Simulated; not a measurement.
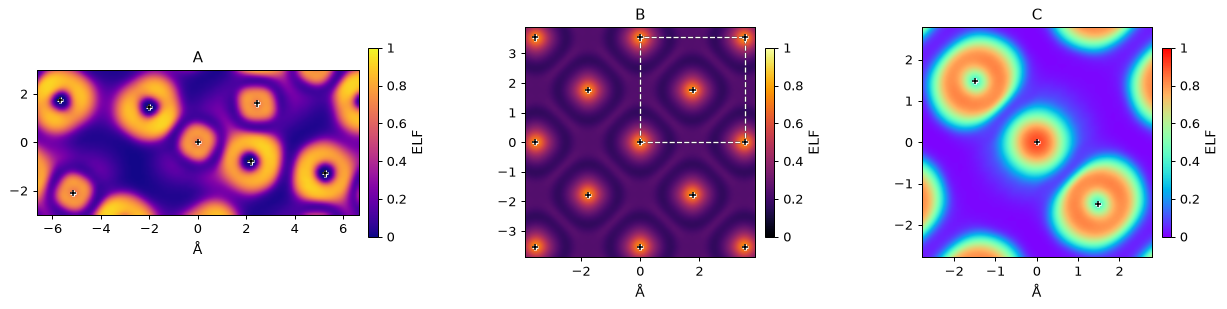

The electron localisation function of 3 systems, each on a plane through atoms (crosses mark nuclei in the plane).

Theory: DFT, PBE, PAW, plane waves, scalar-relativistic.

System 1: V₃S₄, the (010) plane of the conventional cell. Space group C2/m; not relaxed (largest force 0.8 eV/Å); spin-polarised.

```yaml
crystal:
  lattice:
    - [12.59900, 0.00000, 0.00000]
    - [0.00000, 3.28200, 0.00000]
    - [-2.54059, 0.00000, 5.28839]
  atoms:
    - { symbol: V, position: [0.24400, 0.50000, 0.69700] }
    - { symbol: V, position: [0.74400, 0.00000, 0.69700] }
    - { symbol: V, position: [0.25600, 0.00000, 0.30300] }
    - { symbol: V, position: [0.75600, 0.50000, 0.30300] }
    - { symbol: V, position: [0.00000, 0.00000, 0.00000] }
    - { symbol: V, position: [0.50000, 0.50000, 0.00000] }
    - { symbol: S, position: [0.11300, 0.00000, 0.45300] }
    - { symbol: S, position: [0.61300, 0.50000, 0.45300] }
    - { symbol: S, position: [0.38700, 0.50000, 0.54700] }
    - { symbol: S, position: [0.88700, 0.00000, 0.54700] }
    - { symbol: S, position: [0.14000, 0.50000, 0.97200] }
    - { symbol: S, position: [0.64000, 0.00000, 0.97200] }
    - { symbol: S, position: [0.36000, 0.00000, 0.02800] }
    - { symbol: S, position: [0.86000, 0.50000, 0.02800] }
```

System 2: MnF₂, the (001) plane of the conventional cell. Space group P4₂/mnm; computed pressure about 4 GPa in this cell; spin-polarised.

```xyz
6
Lattice="4.8738 0.0000 0.0000 0.0000 4.8738 0.0000 0.0000 0.0000 3.3107" Properties=species:S:1:pos:R:3 pbc="T T T"
Mn    0.0000    0.0000    0.0000
Mn    2.4369    2.4369    1.6554
F     1.4880    1.4880    0.0000
F     0.9489    3.9249    1.6554
F     3.3858    3.3858    0.0000
F     3.9249    0.9489    1.6554
```

System 3: Ni, the (100) plane of the conventional cell. Space group Fm-3m; computed pressure about −5 GPa in this cell; computed without spin polarisation.

Question: Which map belongs to which system?

Answer: Panel A is system 1, V₃S₄: the plane holds V and S. V–S (2.32 Å): the ELF peaks at about 0.80 in the valence shell of S, 0.8 Å from its nucleus, and is about 0.40 at the midpoint. Panel B is system 3, Ni: the plane holds Ni. Ni–Ni (2.50 Å): the ELF is about 0.25 at the midpoint; no localised pair shows between them. Panel C is system 2, MnF₂: the plane holds Mn and F. Mn–F (2.10 Å): the ELF peaks at about 0.80 in the valence shell of F, 0.6 Å from its nucleus, and drops to about 0.10 between the two atoms; no shared electron pair shows on this line.

Cost: 3 timed runs behind this (inputs of 2 to 7 atoms) took 6.2 to 38 s of wall time each, on 2 threads of various Arm Neoverse and Intel Xeon processors. Launch command: `dft run input.yaml --threads 2 --pin off --max-ram 5120MiB --backend cpu --events-out ev --progress --plain --runs-dir out`. The hosts were shared, so the times are rough. The program was a development build.
